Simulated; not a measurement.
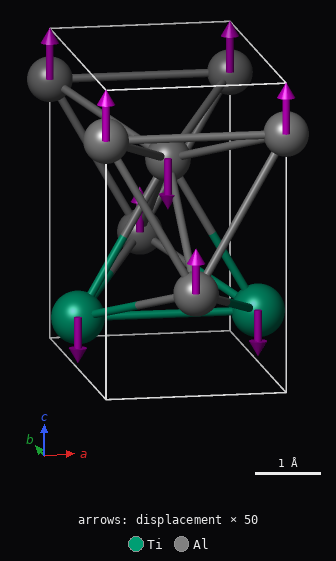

This is a relaxation of solid TiAl3 (set up in Pmm2). The starting structure is drawn; purple arrows show the displacements (the part carried along by the change of the cell is left out), magnified 50 times.

A ball-and-stick model of the cell of the calculation, seen slightly off an axis.

These are results of DFT PBE, scalar-relativistic, plane waves, PAW, not measurements.

The input:
```yaml
crystal:
  lattice:
    - [2.8396771, 0.0, 0.0]
    - [0.0, 4.68126392, 0.0]
    - [0.0, 0.0, 4.90074205]
  atoms:
    - { symbol: Ti, position: [0.0, 0.5, 0.165916] }
    - { symbol: Al, position: [0.5, 0.5, 0.66727102] }
    - { symbol: Al, position: [0.5, 0.0, 0.33091199] }
    - { symbol: Al, position: [0.0, 0.0, 0.83590001] }
basis:
  ecutwfc: 420
kpoints:
  mp_grid: { grid: [16, 10, 10] }
hamiltonian:
  xc: pbe
scf:
  occupations: { method: gaussian, width: 0.1 }
output:
  forces: true
  stress: true
  eigenvalues: true
relax:
  adjacent_minimum: "off"
  f_tol: 0.01
  max_steps: 80
  cell: { stress_tol: 0.05 }
```

Run as
```bash
dft run input.yaml --threads 1 --pin off --max-ram 2560MiB --backend cpu --events-out ev --progress --plain --runs-dir out
```

### What did the optimiser do to the structure, and how much energy did it gain?

After 3 accepted moves (4 points after the start) the energy has fallen by 1.5 meV per atom. The largest force component goes from 0.047 to 0.0063 eV/Å. Pressure: −0.03 GPa at the start and 0.01 GPa at the end. The SCF was repeated once at an unchanged geometry on a basis and grid sized afresh for the cell, which shifted the energy by less than 0.05 meV per atom at most. The largest moves relative to the cell, 0.016 Å, are those of Al2 and Al4. Al4 goes along +c. Largest moves by element: Al 0.016 Å, Ti 0.015 Å. The drawn cell changes at constant volume: a 2.840 → 2.801 Å (−1.4 %), b 4.681 → 4.715 Å (+0.7 %), c 4.901 → 4.932 Å (+0.6 %). Near-neighbour distances that change, for instance: Al2–Al2 2.840 → 2.801 Å, Ti1–Ti1 2.840 → 2.801 Å, Ti1–Al3 2.855 → 2.868 Å, Al3–Al4 2.853 → 2.859 Å. The space group stays Pmm2 (No. 25).

Run time: the PBE cell relaxation behind this (4 atoms in its input) needed 3.8 min of wall time on one thread of Intel Xeon at 2.7 GHz, with a peak memory of 0.67 GiB. The host was shared, so the time is rough. The program was a development build.
